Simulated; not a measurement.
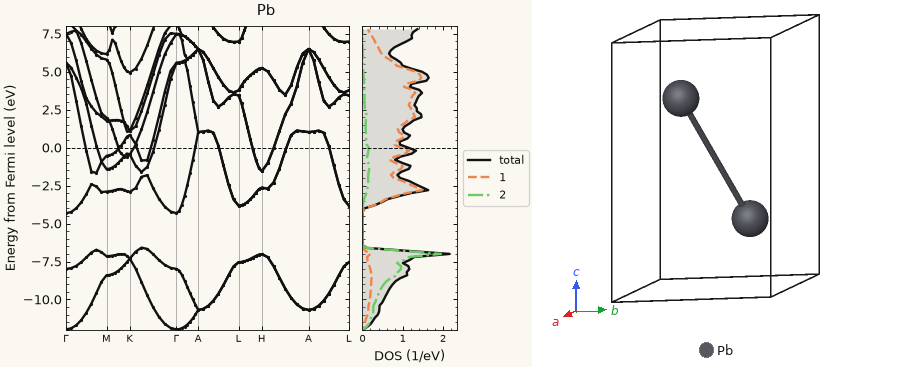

Band structure and density of states, beside the structure. Energies are counted from the Fermi level. The path runs straight from each named point to the next. The partial curves are projected on atomic shells.

The material is Pb, space group P6_3/mmc, 2 atoms in the cell; a = 3.48 Å, b = 3.48 Å, c = 5.59 Å, α = 90.00°, β = 90.00°, γ = 120.00°.

Computed with an electronic-structure code: DFT, PBE, all-electron LAPW, scalar-relativistic, no spin polarisation, 12×12×7 k mesh, Fermi-Dirac smearing of 0.05 eV.

### The numbered curves are projections. Which is which? The candidates: Pb 6p, Pb 6s.

1 is Pb 6p; 2 is Pb 6s.

### Is there a gap at the Fermi level?

A metal: 4 bands cross the Fermi level along this path.

Spin-orbit coupling is left out, which matters for Pb.

Time and hardware: the run behind this (2 atoms in its input) needed 11 s of wall time on one thread (processor not recorded). The program was a development build.
